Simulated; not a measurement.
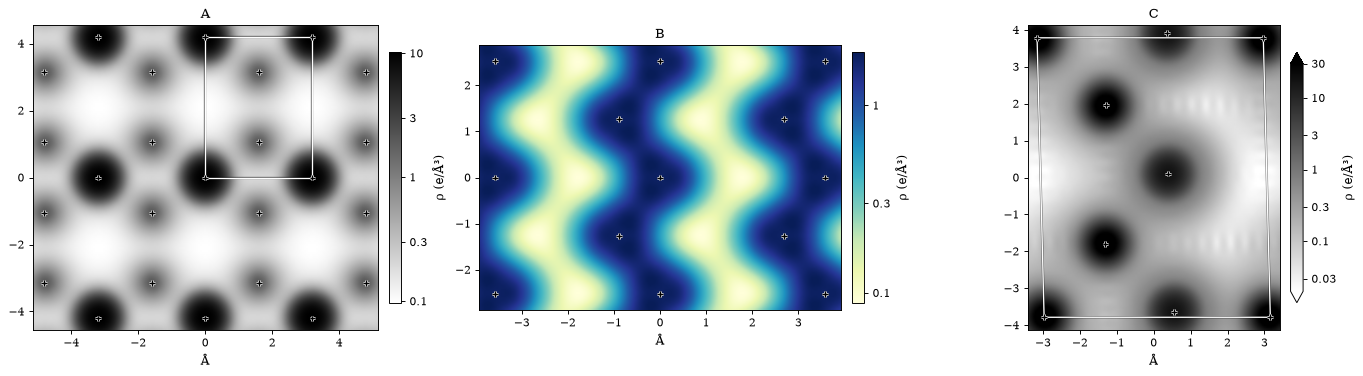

The valence pseudo-density of 3 systems, each on a plane through atoms (crosses mark nuclei in the plane).

Method: DFT PBE, scalar-relativistic, plane waves, PAW.

System 1: Ni3Te2, the (010) plane of the conventional cell. Space group P2₁/m; computed without spin polarisation.

System 2: TiH2, the (100) plane of the conventional cell. Space group I4/mmm; computed without spin polarisation.

```cif
data_structure
_symmetry_space_group_name_H-M 'P 1'
_symmetry_Int_Tables_number 1
_cell_length_a 3.2017
_cell_length_b 3.2017
_cell_length_c 4.2083
_cell_angle_alpha 90.000
_cell_angle_beta 90.000
_cell_angle_gamma 90.000
_cell_volume 43.14
loop_
_atom_site_label
_atom_site_type_symbol
_atom_site_fract_x
_atom_site_fract_y
_atom_site_fract_z
_atom_site_occupancy
Ti1 Ti 0.00000 0.00000 0.00000 1
Ti2 Ti 0.50000 0.50000 0.50000 1
H1 H 0.00000 0.50000 0.25000 1
H2 H 0.50000 0.00000 0.75000 1
H3 H 0.50000 0.00000 0.25000 1
H4 H 0.00000 0.50000 0.75000 1
```

System 3: C, the (011) plane of the conventional cell. Space group Fd-3m.

```
C
1.0
     3.57147    0.00000    0.00000
     0.00000    3.57147    0.00000
     0.00000    0.00000    3.57147
C
8
Direct
  0.50000 0.00000 0.00000
  0.00000 0.50000 0.00000
  0.00000 0.00000 0.50000
  0.50000 0.50000 0.50000
  0.75000 0.25000 0.25000
  0.25000 0.75000 0.25000
  0.25000 0.25000 0.75000
  0.75000 0.75000 0.75000
```

**Match each panel to its system.**

Panel A is system 2, TiH2: the plane holds Ti and H. Ti–H (1.92 Å): the density is about 0.46 e/Å³ at the midpoint. Panel B is system 3, C: the plane holds C. C–C (1.55 Å): ρ is about 1.6 e/Å³ halfway. Panel C is system 1, Ni3Te2: the plane holds Ni and Te. Ni–Te (2.51 Å): ρ is about 0.47 e/Å³ halfway.

Wall-clock times: PBE cell relaxation (2 runs, 2 to 3 atoms), 3.3 to 21 s each on one thread; PBE single point (10 atoms), 65 s on 8 threads. They ran on Arm Neoverse V1 or Intel Xeon 6975P-C (Granite Rapids), where recorded. Launch command of the longest: `dft run input.yaml --threads 8 --pin off --max-ram 22528MiB --backend cpu --events-out ev --progress --plain --runs-dir out`. Each time covers all that its run computed. Some hosts were shared with other jobs. The program was a development build.
